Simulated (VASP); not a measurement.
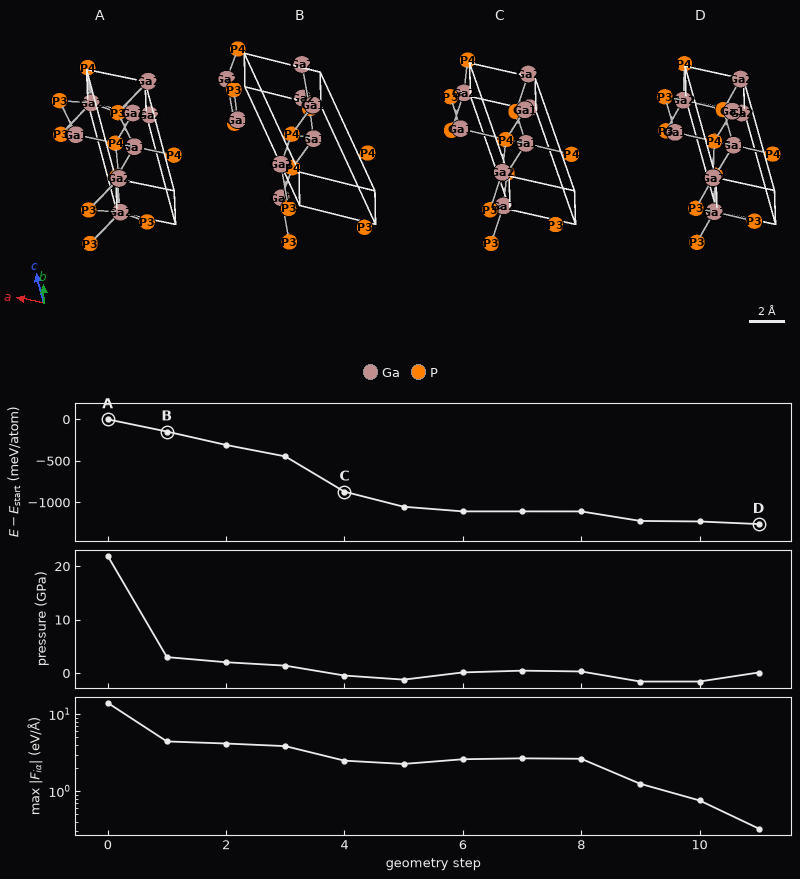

Frames of a relaxation of crystalline GaP (set up in P1), marked on the history of the run. The picture is a ball-and-stick view of the cell of the calculation, reduced to other axes, seen from a free direction. Lengths and directions refer to the drawn axes.

The run lets cell and atoms move.

Computed with Kohn-Sham DFT of a periodic cell, PBE, VASP PAW PBE potentials, recommended in VASP.

Input
```
SYSTEM = GaP
PREC     = Accurate       ! precision mode
ENCUT    = 600            ! plane-wave cutoff, eV
EDIFF    = 1E-7           ! SCF threshold, eV
ISMEAR   = 0              ! smearing method
SIGMA    = 0.05           ! smearing width, eV
LREAL    = .False.        ! projectors in reciprocal space
LASPH    = .True.         ! aspherical terms in the spheres
NELM     = 100            ! most SCF steps
ALGO     = Fast           ! electronic algorithm
ISIF     = 3              ! what is computed and relaxed
LWAVE    = .False.        ! write WAVECAR
LCHARG   = .False.        ! write CHGCAR
GGA      = PE             ! functional
IBRION   = 2              ! ionic algorithm
NSW      = 40             ! ionic steps
EDIFFG   = -0.005         ! ionic threshold
```

Command:
```bash
cat potpaw_PBE.64/Ga_d/POTCAR potpaw_PBE.64/P/POTCAR > POTCAR
mpirun -np 1 vasp_std > vasp.out
```

Question: Describe the path.

Answer: The run was cut off at its time limit before it had confirmed the relaxation, so the last structure need not be the relaxed one. The energy falls by 1260 meV per atom in 11 geometry steps. The largest force component goes from 14 to 0.33 eV/Å. The pressure goes from 21.95 to 0.13 GPa. The largest move relative to the cell is that of P3, 0.40 Å along [−2 1 0]. Largest moves by element: P 0.40 Å, Ga 0.35 Å. The drawn cell changes as follows: a 3.854 → 3.851 Å (−0.1 %), b 3.854 → 3.875 Å (+0.5 %), c 6.675 → 6.837 Å (+2.4 %), α 73.2° → 73.4°, β 73.2° → 72.0°, γ 60.0° → 60.2°; the volume changes by +2.7 %. Some distances before and after: Ga2–P3 1.697 → 2.407 Å, Ga2–P3 (another image) 2.843 → 2.378 Å, Ga2–P3 (another image) 2.764 → 2.363 Å, Ga2–P4 2.360 → 2.434 Å. Among the angles between lasting bonds that change: P3–Ga2–P3 86.8° → 109.7°, Ga2–P3–Ga2 86.8° → 109.7°, Ga1–P3–Ga2 137.0° → 120.2°. The space group stays P1 (No. 1). From step 0 to 1: P3 moves most (1.46 Å), volume +40.3 %, energy −147 meV per atom. From step 1 to 4: P3 moves most (0.54 Å), volume −17.2 %, energy −723 meV per atom. From step 4 to 11: Ga and P atoms move most (0.32 Å), volume −11.6 %, energy −390 meV per atom.

Timing: the PBE cell relaxation behind this (4 atoms in its input) was stopped at its time limit after 25 min of wall time on one MPI rank of Intel Xeon 6975P-C (Granite Rapids). The host was shared, so the time is rough.
